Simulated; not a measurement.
Consider MnO$_{2}$.

Input

```
crystal:
  lattice:
    - [2.904158, 0.0, 0.0]
    - [0.0, 3.84481, 0.0]
    - [0.0, 0.0, 6.164264]
  atoms:
    - { symbol: Mn, position: [0.5, 0.5, 0.3433015], spin: 4.0 }
    - { symbol: Mn, position: [0.0, 0.0, 0.6566985], spin: 4.0 }
    - { symbol: O, position: [0.5, 0.0, 0.8375675] }
    - { symbol: O, position: [0.0, 0.5, 0.1624325] }
    - { symbol: O, position: [0.5, 0.0, 0.4217995] }
    - { symbol: O, position: [0.0, 0.5, 0.5782005] }
hamiltonian:
  xc: pbe
  pseudopotentials: { kind: paw }
magnetization:
  spin_polarized: true
kpoints:
  mp_grid: { grid: [7, 5, 4] }
scf:
  occupations: { method: fermi_dirac, width: 0.05 }
output:
  forces: true
  stress: true
  eigenvalues: true
  write_density: true
  write_potential: true
  elf: true
  volumetric_format: npy
```

Launched as:

```sh
dft run input.yaml --threads 2 --pin off --max-ram 5632MiB --backend cpu --events-out ev --progress --plain --runs-dir out
```

Below, planes, directions and counts refer to the conventional cell (a = 2.90 Å, b = 3.84 Å, c = 6.16 Å, α = 90.00°, β = 90.00°, γ = 90.00°).

Space group Pmmn; a cell that goes back to a database of computed crystals (as listed there, or changed since), not necessarily the ambient phase; not relaxed (largest force 0.8 eV/Å); computed pressure about −7 GPa in this cell; spin-polarised.

Method: Kohn-Sham DFT of a periodic cell, PBE, built-in PAW.

Q: Predict the valence pseudo-density, electron localisation function and spin density between the atoms.

A: Mn–O (1.98 Å): the density is about 0.63 e/Å³ at the midpoint; the ELF peaks at about 0.85 in the valence shell of O, 0.6 Å from its nucleus, and is about 0.25 at the midpoint: no shared electron pair shows on this line.
The largest spin moments sit on Mn: +2.4 μB (×2) in one cell of 6 atoms, with smaller moments on other sites: O (up to +0.12 μB): parallel main moments (a ferromagnetic arrangement) in this solution. The cell of the calculation (6 atoms) carries 6.0 μB of net spin moment.

Q: Does the calculation give a band gap?

A: It has no gap at the Fermi level in this calculation; for some compounds with open d or f shells that is a failure of the functional, or of the magnetic order tried, and not a property.

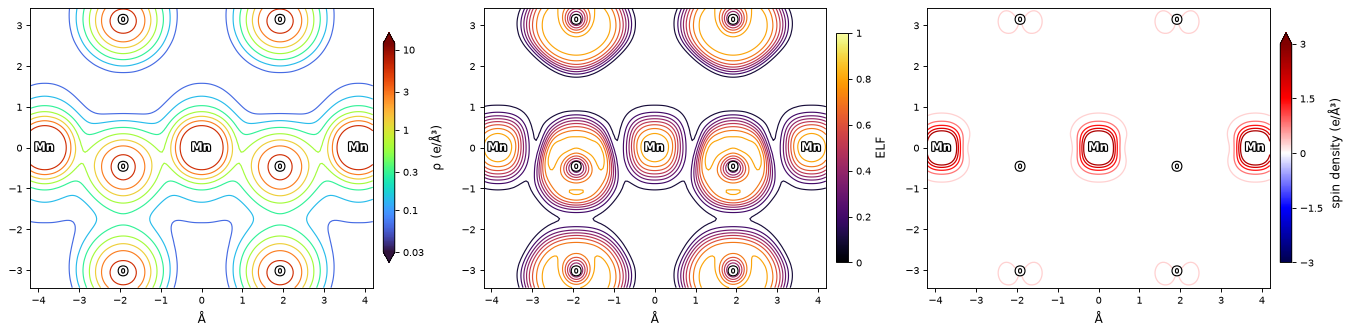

Computed valence pseudo-density, electron localisation function and spin density on the (100) plane of the conventional cell, in this order. 

The density is the valence pseudo-density of a PAW calculation; it isn't the true density close to the nuclei.

Cost: the PBE single point behind this (6 atoms in its input) took 12 s on 2 threads of Arm Neoverse V1, with a peak memory of 0.45 GiB. The host was shared with other jobs. The program was a development build.
